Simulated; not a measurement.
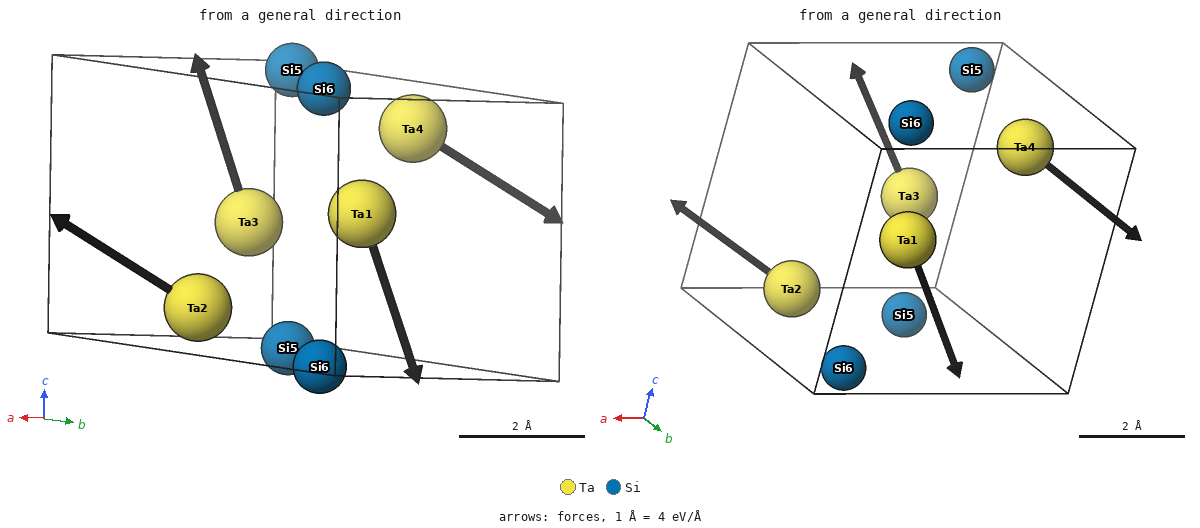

Structure drawing (spheres-only), viewed from two general directions. The outline marks the simulation cell. The arrows are the computed forces on the atoms.

System: Ta₂Si. The calculation used DFT PBE, scalar-relativistic, plane waves, PAW, with wavefunction cutoff 420 eV, the zone sampled with 8×8×8 points, Gaussian smearing of 0.1 eV, no spin polarisation.

Are the forces small enough to call this converged?

No. The atoms still feel forces of up to about 9.6 eV/Å, far above a usual threshold of 0.01 to 0.03 eV/Å.

Which atom is furthest from force balance?

All Ta atoms, about 9.6 eV/Å.

Starting structure: a structure listed in the Materials Project. The cell was then strained or its atoms displaced on purpose. A calculation with the program used it as input.

Timing: the PBE single point behind this (6 atoms in its input) took 24 s of wall time on one thread (processor not recorded). The program was a development build.
